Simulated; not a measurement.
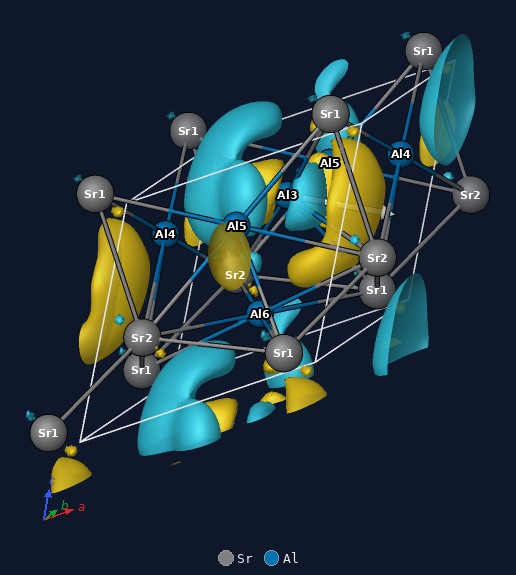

Figure. SrAl$_{2}$. Al3 was moved by 0.10 Å along [2 0 −1] in the axes of the cell drawn (arrow, not to scale). Change of the density less the rigid motion of the neutral atom's own density: yellow surfaces at +0.0015 and cyan ones at −0.0015 e/Å³, in the cell of the calculation (origin moved) seen slightly off an axis.

Space group Fd-3m. The cell comes from a database of computed structures, not from a measurement.

Method: DFT PBE, scalar-relativistic, plane waves, PAW.

In a PAW calculation such maps are meaningful between the atoms, not at the nuclei.

Question: How do the electrons respond beyond following the atom?

Answer: About 0.05 e is rearranged in the cell. Outside the cores the largest gain, 0.007 e/Å³, lies 1.3 Å from an aluminium nucleus, and the largest loss lies there too, on other sides.

Question: How much does the computed force on the atom change?

Answer: The force on it changes by 0.38 eV/Å along the move, against it: a stiffness of about 3.8 eV/Å² for this sublattice shift.

Run times: 98 s (moved atom) and 22 s (base cell), on 2 threads of Arm Neoverse N1, on a shared host.
